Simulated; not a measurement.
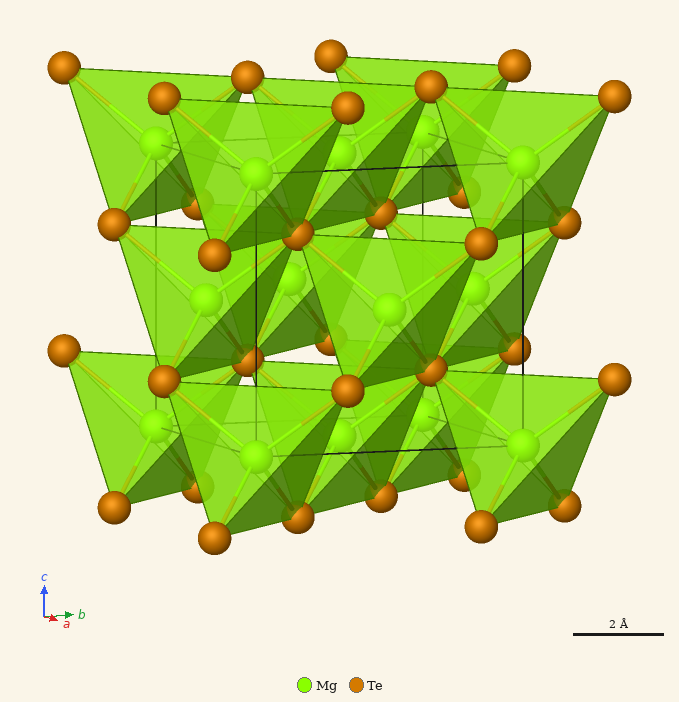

Fig. 1: The input geometry (polyhedral view of the cell 4 times as large as that of the calculation, set on its symmetry axes, seen slightly off an axis; polyhedra are completed across the faces of the cell).

Geometry relaxation of MgTe (part 1 of 2)

System: MgTe (F-43m, 2 atoms in the cell).
Method: DFT LDA, scalar-relativistic, plane waves, PAW, no spin polarisation.

The structure derives from a Materials Project entry. It belongs to a series of runs on one base structure; here: relaxed at 25 GPa.

**The program's output**
```
Engine: dft, aarch64-unknown-linux-gnu
Pseudopotentials: kind: paw
Pseudopotential: Mg, paw, valence charge 10, recommended cutoff 420 eV (normal), Mg.paw
Pseudopotential: Te, paw, valence charge 16, recommended cutoff 420 eV (normal), Te.paw
Functional definition: SPW92
  exchange = slater_x
  correlation = pw_c
Crystal: 2 atoms, lattice volume = 64.574 Å³
Basis set: ecut = 420 eV, 1243 PW (Γ)
Bands: 17, of which v1, the nominal top of the filled ones, is band 13 counted from 1 (12 counted from 0)
Symmetry: 24 space group operations
Space group: F-43m (ITA 216), of the structure as read, at distance tolerance 4.0e-5 Å
k-points: 29 of 512 (time reversal used)
Non-local potential: Mg, projectors of the file, l = 0: 3, l = 1: 2, l = 2: 1
Non-local potential: Te, projectors of the file, l = 0: 2, l = 1: 2, l = 2: 2, l = 3: 2
PAW form: soft (Blöchl's): semilocal exchange-correlation on the pseudo side does not see the compensation charge
PAW frozen core: Mg, regenerated for the run's functional, and the local potential with it (the file was generated under x = pbe(κ = 0.804, μ = 0.2195149727645171), c = pbe(β = 0.06672455060314922))
PAW frozen core: Te, regenerated for the run's functional, and the local potential with it (the file was generated under x = pbe(κ = 0.804, μ = 0.2195149727645171), c = pbe(β = 0.06672455060314922))
PAW one-centre angular grid: Mg, 110 points (default); XC on 64 Gauss nodes
PAW one-centre angular grid: Te, 590 points (default); XC on 64 Gauss nodes
Initial density: superposition of atomic densities (neutral atoms: chi_scale 0, normalization atom), corrected by the library's trained network
Initial wavefunctions: pseudopotential atomic-orbital guess
Functional: x = slater, c = lda
SCF iter   1: F=—  HF=-8730.495588 eV  |F-HF|=—  |Δ(HF+E_count)|=         —  Δρ=4.84e-3  dr2=5.68e-3  ethr=1.77e-3  ⟨swp⟩=5.0  Hψ=2264  notcnv=0  defer=52
preconditioner: auto → none  [insulator: Δε(μ)=2.384 eV  Ē_g=9.259 eV  n_scr=14 (ndim 8)  ℏωp=13.1 eV  f_vac=0.100  ε∞_Penn≈3.0]
SCF iter   2: F=—  HF=-8730.490285 eV  |F-HF|=—  |Δ(HF+E_count)|=   5.30e-3  Δρ=2.03e-3  dr2=1.07e-3  ethr=2.18e-5  ⟨swp⟩=2.0  Hψ=1165  notcnv=0  defer=53
SCF iter   3: F=—  HF=-8730.489954 eV  |F-HF|=—  |Δ(HF+E_count)|=   3.31e-4  Δρ=2.81e-4  dr2=3.70e-5  ethr=4.10e-6  ⟨swp⟩=2.0  Hψ=933  notcnv=0  defer=53
SCF iter   4: F=—  HF=-8730.489949 eV  |F-HF|=—  |Δ(HF+E_count)|=   5.23e-6  Δρ=1.07e-4  dr2=1.31e-5  ethr=1.42e-7  ⟨swp⟩=2.5  Hψ=859  notcnv=0  defer=42
iter 5 did not close the SCF: its close was put off for the readings that it lacked (scf_convergence_deferred on its scf_iter line)
SCF iter   5: F=-8730.489942 eV  HF=-8730.489942 eV  |F-HF|=1.09e-7  |Δ(HF+E_count)|=   6.22e-6  Δρ=1.75e-5  dr2=9.54e-8  ethr=5.05e-8  ⟨swp⟩=2.0  Hψ=754  notcnv=0  defer=40
SCF iter   6: F=-8730.489942 eV  HF=-8730.489942 eV  |F-HF|=4.49e-9  |Δ(HF+E_count)|=   7.31e-8  Δρ=3.00e-6  dr2=3.69e-9  ethr=3.67e-10  ⟨swp⟩=9.8  Hψ=3960  notcnv=0
SCF 1 converged in 6 iterations: F = -8730.489942 eV  dr2 = 3.69e-9
  greatest PAW one-centre occupation: 1.000 electrons in one spin orbital (limit 2), on the Mg atom at site 0 (counted from 0), in its partial waves of l = 1
relax step   1: F+E_penalty+E_count = -8730.48994225 eV  Δ(F+E_penalty+E_count) = +0.000e0 eV  max|allowed force component| = 8.211e-17 eV/Å  Δτ_max = 0.0000 Å  P = -0.000 GPa  Ω = 64.574 Å³  (6 SCF iters, dr2 threshold 1.00e-7 eV, accepted)
Crystal: 2 atoms, lattice volume = 55.583 Å³
Basis set: ecut = 420 eV, 1067 PW (Γ)
Initial density: handed on by an earlier stage of this run
Initial wavefunctions: those handed on with the density
iter 1 solved again at ethr=7.10e-5 eV; its pass at ethr=3.10e-3 eV (dr2=1.84e-2 eV) is discarded
SCF iter   1: F=—  HF=-8730.303499 eV  |F-HF|=—  |Δ(HF+E_count)|=         —  Δρ=4.38e-3  dr2=1.87e-2  ethr=7.10e-5  ⟨swp⟩=2.0  Hψ=3134  notcnv=0  defer=47
preconditioner: auto → none  [insulator: Δε(μ)=2.423 eV  Ē_g=9.907 eV  n_scr=14 (ndim 8)  ℏωp=14.1 eV  f_vac=0.028  ε∞_Penn≈3.0]
SCF iter   2: F=—  HF=-8730.295989 eV  |F-HF|=—  |Δ(HF+E_count)|=   7.51e-3  Δρ=1.76e-3  dr2=2.34e-3  ethr=7.10e-5  ⟨swp⟩=2.9  Hψ=845  notcnv=0  defer=53
SCF iter   3: F=—  HF=-8730.295276 eV  |F-HF|=—  |Δ(HF+E_count)|=   7.14e-4  Δρ=3.37e-4  dr2=4.43e-5  ethr=8.98e-6  ⟨swp⟩=2.2  Hψ=687  notcnv=0  defer=53
SCF iter   4: F=—  HF=-8730.295268 eV  |F-HF|=—  |Δ(HF+E_count)|=   7.83e-6  Δρ=8.39e-5  dr2=3.92e-6  ethr=1.70e-7  ⟨swp⟩=2.2  Hψ=735  notcnv=0  defer=52
SCF iter   5: F=-8730.295267 eV  HF=-8730.295267 eV  |F-HF|=2.33e-8  |Δ(HF+E_count)|=   9.67e-7  Δρ=1.52e-5  dr2=9.79e-8  ethr=7.69e-10  ⟨swp⟩=11.3  Hψ=4777  notcnv=0
SCF 2 converged in 5 iterations: F = -8730.295267 eV  dr2 = 9.79e-8
relax step   2: F+E_penalty+E_count = -8730.29526680 eV  Δ(F+E_penalty+E_count) = +1.947e-1 eV  max|allowed force component| = 2.833e-17 eV/Å  Δτ_max = 0.0000 Å  P = +7.937 GPa  Ω = 55.583 Å³  energy of the carried Pulay correction = +1.117e-3 eV  (5 SCF iters, dr2 threshold 2.00e-7 eV, accepted)
Crystal: 2 atoms, lattice volume = 47.468 Å³
Basis set: ecut = 420 eV, 941 PW (Γ)
iter 1 solved again at ethr=7.59e-5 eV; its pass at ethr=3.10e-3 eV (dr2=1.97e-2 eV) is discarded
SCF iter   1: F=—  HF=-8729.576903 eV  |F-HF|=—  |Δ(HF+E_count)|=         —  Δρ=5.24e-3  dr2=1.99e-2  ethr=7.59e-5  ⟨swp⟩=2.0  Hψ=3077  notcnv=0  defer=48
preconditioner: auto → none  [insulator: Δε(μ)=2.077 eV  Ē_g=10.627 eV  n_scr=14 (ndim 8)  ℏωp=15.2 eV  f_vac=0.008  ε∞_Penn≈3.1]
SCF iter   2: F=—  HF=-8729.568716 eV  |F-HF|=—  |Δ(HF+E_count)|=   8.19e-3  Δρ=2.18e-3  dr2=2.61e-3  ethr=7.59e-5  ⟨swp⟩=2.9  Hψ=875  notcnv=0  defer=54
SCF iter   3: F=—  HF=-8729.567819 eV  |F-HF|=—  |Δ(HF+E_count)|=   8.96e-4  Δρ=3.40e-4  dr2=3.21e-5  ethr=1.00e-5  ⟨swp⟩=2.3  Hψ=686  notcnv=0  defer=54
SCF iter   4: F=—  HF=-8729.567813 eV  |F-HF|=—  |Δ(HF+E_count)|=   6.10e-6  Δρ=5.56e-5  dr2=1.25e-6  ethr=1.23e-7  ⟨swp⟩=2.2  Hψ=686  notcnv=0  defer=27
SCF iter   5: F=-8729.567813 eV  HF=-8729.567813 eV  |F-HF|=7.50e-8  |Δ(HF+E_count)|=   2.96e-7  Δρ=1.12e-5  dr2=7.91e-8  ethr=7.69e-10  ⟨swp⟩=13.2  Hψ=5065  notcnv=0
SCF 3 converged in 5 iterations: F = -8729.567813 eV  dr2 = 7.91e-8
  Residual-converged pass: ⟨swp⟩=1.0  Hψ=609  notcnv=0  max |occ|·‖R‖ = 7.1e-9 eV (tolerance 1.0e-8 eV)  dr2=7.91e-8  dr2_onsite=3.54e-8  max |Δocc| = 0.0e0
  greatest PAW one-centre occupation: 1.001 electrons in one spin orbital (limit 2), on the Mg atom at site 0 (counted from 0), in its partial waves of l = 1
relax step   3: F+E_penalty+E_count = -8729.56781293 eV  Δ(F+E_penalty+E_count) = +7.275e-1 eV  max|allowed force component| = 7.242e-17 eV/Å  Δτ_max = 0.0000 Å  P = +22.519 GPa  Ω = 47.468 Å³  energy of the carried Pulay correction = +2.280e-3 eV  (5 SCF iters, dr2 threshold 2.00e-7 eV, accepted)
Crystal: 2 atoms, lattice volume = 46.319 Å³
Basis set: ecut = 420 eV, 893 PW (Γ)
iter 1 solved again at ethr=1.93e-6 eV; its pass at ethr=3.10e-3 eV (dr2=5.02e-4 eV) is discarded
SCF iter   1: F=—  HF=-8729.396030 eV  |F-HF|=—  |Δ(HF+E_count)|=         —  Δρ=8.74e-4  dr2=5.04e-4  ethr=1.93e-6  ⟨swp⟩=2.0  Hψ=3087  notcnv=0  defer=52
preconditioner: auto → none  [insulator: Δε(μ)=1.979 eV  Ē_g=10.728 eV  n_scr=14 (ndim 8)  ℏωp=15.4 eV  f_vac=0.017  ε∞_Penn≈3.1]
SCF iter   2: F=—  HF=-8729.395836 eV  |F-HF|=—  |Δ(HF+E_count)|=   1.94e-4  Δρ=3.78e-4  dr2=7.17e-5  ethr=1.93e-6  ⟨swp⟩=3.0  Hψ=920  notcnv=0  defer=51
SCF iter   3: F=—  HF=-8729.395809 eV  |F-HF|=—  |Δ(HF+E_count)|=   2.69e-5  Δρ=4.99e-5  dr2=7.09e-7  ethr=2.76e-7  ⟨swp⟩=2.0  Hψ=574  notcnv=0
SCF iter   4: F=-8729.395809 eV  HF=-8729.395809 eV  |F-HF|=1.75e-9  |Δ(HF+E_count)|=   1.28e-7  Δρ=8.13e-6  dr2=1.94e-8  ethr=7.69e-10  ⟨swp⟩=12.2  Hψ=4499  notcnv=0
SCF 4 converged in 4 iterations: F = -8729.395809 eV  dr2 = 1.94e-8
relax step   4: F+E_penalty+E_count = -8729.39580898 eV  Δ(F+E_penalty+E_count) = +1.720e-1 eV  max|allowed force component| = 5.002e-17 eV/Å  Δτ_max = 0.0000 Å  P = +25.556 GPa  Ω = 46.319 Å³  energy of the carried Pulay correction = +2.458e-3 eV  (4 SCF iters, dr2 threshold 2.00e-7 eV, accepted)
Crystal: 2 atoms, lattice volume = 46.525 Å³
iter 1 solved again at ethr=6.96e-8 eV; its pass at ethr=3.10e-3 eV (dr2=1.81e-5 eV) is discarded
SCF iter   1: F=—  HF=-8729.428279 eV  |F-HF|=—  |Δ(HF+E_count)|=         —  Δρ=1.59e-4  dr2=1.68e-5  ethr=6.96e-8  ⟨swp⟩=3.0  Hψ=2750  notcnv=0  defer=51
preconditioner: auto → none  [insulator: Δε(μ)=1.983 eV  Ē_g=10.704 eV  n_scr=14 (ndim 8)  ℏωp=15.4 eV  f_vac=0.021  ε∞_Penn≈3.1]
SCF iter   2: F=—  HF=-8729.428273 eV  |F-HF|=—  |Δ(HF+E_count)|=   6.70e-6  Δρ=6.70e-5  dr2=2.33e-6  ethr=6.46e-8  ⟨swp⟩=2.1  Hψ=859  notcnv=0  defer=51
SCF iter   3: F=-8729.428272 eV  HF=-8729.428272 eV  |F-HF|=7.01e-9  |Δ(HF+E_count)|=   8.39e-7  Δρ=9.17e-6  dr2=2.50e-8  ethr=7.69e-10  ⟨swp⟩=11.4  Hψ=4517  notcnv=0
SCF 5 converged in 3 iterations: F = -8729.428272 eV  dr2 = 2.50e-8
relax step   5: F+E_penalty+E_count = -8729.42827169 eV  Δ(F+E_penalty+E_count) = -3.246e-2 eV  max|allowed force component| = 5.696e-17 eV/Å  Δτ_max = 0.0000 Å  P = +24.988 GPa  Ω = 46.525 Å³  energy of the carried Pulay correction = +2.426e-3 eV  (3 SCF iters, dr2 threshold 2.00e-7 eV, accepted)
Initial wavefunctions: pseudopotential atomic-orbital guess (no wavefunctions were taken with the density)
iter 1 solved again at ethr=1.24e-7 eV; its pass at ethr=3.10e-3 eV (dr2=3.21e-5 eV) is discarded
SCF iter   1: F=—  HF=-8729.426955 eV  |F-HF|=—  |Δ(HF+E_count)|=         —  Δρ=1.54e-4  dr2=1.58e-6  ethr=1.24e-7  ⟨swp⟩=3.1  Hψ=3703  notcnv=0  defer=52
preconditioner: auto → none  [insulator: Δε(μ)=1.985 eV  Ē_g=10.705 eV  n_scr=14 (ndim 8)  ℏωp=15.4 eV  f_vac=0.020  ε∞_Penn≈3.1]
SCF iter   2: F=—  HF=-8729.426956 eV  |F-HF|=—  |Δ(HF+E_count)|=   2.07e-7  Δρ=7.18e-5  dr2=3.69e-7  ethr=6.07e-9  ⟨swp⟩=2.2  Hψ=737  notcnv=0  defer=41
SCF iter   3: F=—  HF=-8729.426956 eV  |F-HF|=—  |Δ(HF+E_count)|=   1.80e-7  Δρ=1.35e-5  dr2=2.37e-8  ethr=1.42e-9  ⟨swp⟩=2.2  Hψ=644  notcnv=0  defer=41
SCF iter   4: F=—  HF=-8729.426956 eV  |F-HF|=—  |Δ(HF+E_count)|=   1.06e-9  Δρ=2.56e-6  dr2=6.48e-10  ethr=9.10e-11  ⟨swp⟩=2.0  Hψ=754  notcnv=0  defer=41
SCF iter   5: F=—  HF=-8729.426956 eV  |F-HF|=—  |Δ(HF+E_count)|=  3.87e-10  Δρ=1.51e-7  dr2=3.63e-12  ethr=2.49e-12  ⟨swp⟩=2.2  Hψ=677  notcnv=0  defer=41
SCF iter   6: F=-8729.426956 eV  HF=-8729.426956 eV  |F-HF|=0.00e0  |Δ(HF+E_count)|=    0.00e0  Δρ=3.03e-8  dr2=1.71e-13  ethr=1.00e-12  ⟨swp⟩=9.6  Hψ=2724  notcnv=0
SCF 6 converged in 6 iterations: F = -8729.426956 eV  dr2 = 1.71e-13
relax step   6: F+E_penalty+E_count = -8729.42695579 eV  Δ(F+E_penalty+E_count) = +1.316e-3 eV  max|allowed force component| = 4.655e-17 eV/Å  Δτ_max = 0.0000 Å  P = +24.967 GPa  Ω = 46.525 Å³  stress off target by 3.30e-2 GPa  SCF on the basis re-selected at this cell (its energy is not comparable with the rows above)  (6 SCF iters)
basis re-selected at this cell: Δ(F+E_penalty+E_count) = +1.316e-3 eV, ΔP = -0.021 GPa vs the last step (what re-selecting the basis moved, of the pressure what is left beyond the Pulay correction that the steps carried, after the strain that the cell walked since its last selection, with what the two solves' SCF thresholds leave and, on support functions, any second-order correction that the steps lacked; it is no measure of the basis error at this ecutwfc). The dense FFT grid was sized anew with the basis: this SCF ran on 27×27×27 points, the steps before it on 32×32×32, so part of this shift can come from that change (see relax.cell in the input reference). This SCF's stress stands 3.30e-2 GPa from its target on what of the cell is left free (relax.cell.stress_tol is 2.00e-2 GPa) and its largest allowed force component is 4.65e-17 eV/Å (relax.f_tol is 1.00e-3 eV/Å): not within both, so this SCF does not close the relaxation
Crystal: 2 atoms, lattice volume = 46.513 Å³
iter 1 solved again at ethr=2.34e-10 eV; its pass at ethr=3.10e-3 eV (dr2=6.08e-8 eV) is discarded
SCF iter   1: F=—  HF=-8729.425085 eV  |F-HF|=—  |Δ(HF+E_count)|=         —  Δρ=9.24e-6  dr2=5.67e-8  ethr=2.34e-10  ⟨swp⟩=3.0  Hψ=2684  notcnv=0
preconditioner: auto → none  [insulator: Δε(μ)=1.984 eV  Ē_g=10.706 eV  n_scr=14 (ndim 8)  ℏωp=15.4 eV  f_vac=0.020  ε∞_Penn≈3.1]
SCF iter   2: F=—  HF=-8729.425085 eV  |F-HF|=—  |Δ(HF+E_count)|=   2.21e-8  Δρ=3.95e-6  dr2=8.06e-9  ethr=2.18e-10  ⟨swp⟩=2.1  Hψ=859  notcnv=0
SCF iter   3: F=-8729.425085 eV  HF=-8729.425085 eV  |F-HF|=2.18e-11  |Δ(HF+E_count)|=   2.78e-9  Δρ=5.34e-7  dr2=8.35e-11  ethr=1.04e-11  ⟨swp⟩=9.1  Hψ=3202  notcnv=0
SCF 7 converged in 3 iterations: F = -8729.425085 eV  dr2 = 8.35e-11
relax step   7: F+E_penalty+E_count = -8729.42508546 eV  Δ(F+E_penalty+E_count) = +1.870e-3 eV  max|allowed force component| = 3.209e-17 eV/Å  Δτ_max = 0.0000 Å  P = +25.000 GPa  Ω = 46.513 Å³  energy of the carried Pulay correction = +2.101e-6 eV  (3 SCF iters, dr2 threshold 2.72e-9 eV, accepted)
iter 1 solved again at ethr=9.29e-8 eV; its pass at ethr=3.10e-3 eV (dr2=2.42e-5 eV) is discarded
SCF iter   1: F=—  HF=-8729.425085 eV  |F-HF|=—  |Δ(HF+E_count)|=         —  Δρ=1.17e-6  dr2=3.18e-10  ethr=9.29e-8  ⟨swp⟩=3.2  Hψ=3710  notcnv=0  defer=53
eigensolver tolerance schedule: the retry pair's looser diagonalisation over-reported the residual by 76009.86 of it (diagonalisation noise at an unbounded share of the residual, at the tolerance the schedule requests for it); recorded, not acted on — ethr = c·dr2/N_el stays at c = 1.0e-1
SCF iter   2: F=—  HF=-8729.425085 eV  |F-HF|=—  |Δ(HF+E_count)|=   3.31e-7  Δρ=8.80e-7  dr2=3.71e-10  ethr=1.22e-12  ⟨swp⟩=4.1  Hψ=1457  notcnv=0  defer=41
SCF iter   3: F=—  HF=-8729.425085 eV  |F-HF|=—  |Δ(HF+E_count)|=  2.00e-10  Δρ=4.82e-7  dr2=9.97e-11  ethr=1.22e-12  ⟨swp⟩=2.0  Hψ=742  notcnv=0  defer=41
SCF iter   4: F=—  HF=-8729.425085 eV  |F-HF|=—  |Δ(HF+E_count)|=  6.18e-11  Δρ=1.72e-7  dr2=8.17e-12  ethr=1.00e-12  ⟨swp⟩=2.0  Hψ=754  notcnv=0  defer=41
SCF iter   5: F=—  HF=-8729.425085 eV  |F-HF|=—  |Δ(HF+E_count)|=  1.82e-12  Δρ=1.21e-7  dr2=4.65e-12  ethr=1.00e-12  ⟨swp⟩=8.7  Hψ=2585  notcnv=0
SCF iter   6: F=-8729.425085 eV  HF=-8729.425085 eV  |F-HF|=5.46e-12  |Δ(HF+E_count)|=  5.46e-12  Δρ=4.68e-8  dr2=7.18e-13  ethr=1.00e-12  ⟨swp⟩=5.0  Hψ=1850  notcnv=0
SCF 8 converged in 6 iterations: F = -8729.425085 eV  dr2 = 7.18e-13
relax step   8: F+E_penalty+E_count = -8729.42508546 eV  Δ(F+E_penalty+E_count) = -1.819e-12 eV  max|allowed force component| = 4.828e-17 eV/Å  Δτ_max = 0.0000 Å  P = +25.000 GPa  Ω = 46.513 Å³  stress off target by 1.59e-4 GPa  SCF on the basis re-selected at this cell (its energy is not comparable with the rows above)  (6 SCF iters)
```

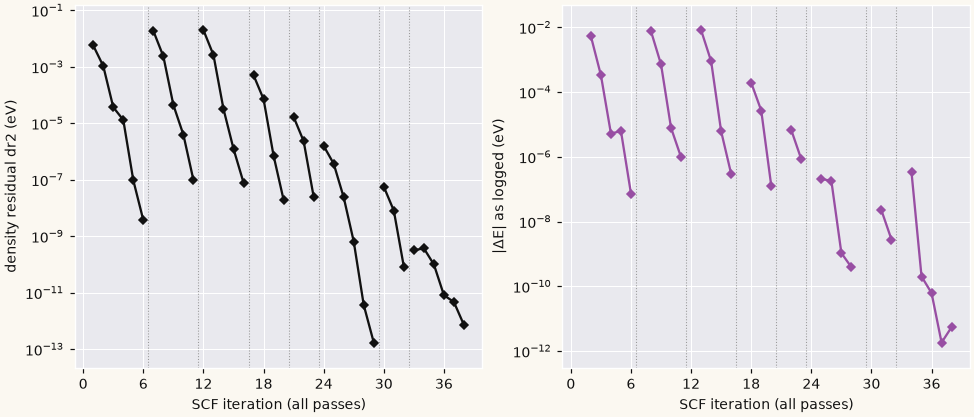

Fig. 2: Convergence of the self-consistent field: density residual dr2 and size of the energy change against the SCF iteration. The dotted lines part the SCF passes of the relaxation: geometry steps, rejected trials and re-solves on a re-selected basis. The 8 passes take 3 to 6 iterations each, 38 in all.

Time and hardware: the LDA cell relaxation behind this (2 atoms in its input) needed 43 s on one thread (processor not recorded). Launch command: `dft run input.yaml --threads 1 --pin off --max-ram 1228MiB --backend cpu --events-out ev --progress --plain --runs-dir out`. The program was a development build.
